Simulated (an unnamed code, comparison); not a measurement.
System: RuB₂ (orthorhombic), space group Pmmn (No. 59).

Method: density functional and related methods for the ideal system with static nuclei, beside a published experiment (unnamed code).

- method: r2SCAN
- wave cutoff: 500 eV
- k mesh: 12x8x10

The measurement: powder XRD, Rietveld; powder.

Describe the result: the comparison of calculated and measured values of the lattice constant. The cases: b; a; c.

The mean deviation, computed less measured, is −0.003 Å and the mean absolute deviation 0.007 Å. The values, computed (measured): b 4.638 (4.646); a 2.872 (2.866); c 4.038 (4.046).

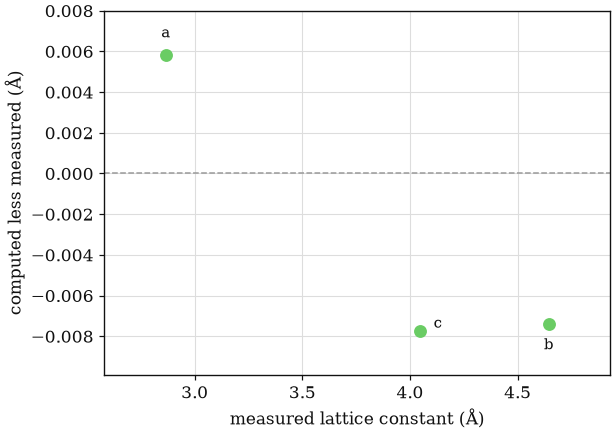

The deviations are plotted against the measured values.

Notes kept with the whole set of runs made for this paper; some concern runs or levels that aren't shown here:
- Plain PBE (with or without D3, U or spin-orbit coupling) is not among the levels shown.

Time and hardware: 8 of the runs behind this (unnamed code; inputs of 6 atoms) needed 2.1 s to 44 min of wall time each (median 2.8 min), on 2 to 4 threads of Arm Neoverse V2 or Intel Xeon at 2.5 GHz (Skylake/Cascade Lake). The hosts were shared with other jobs. The unnamed code was a development build.
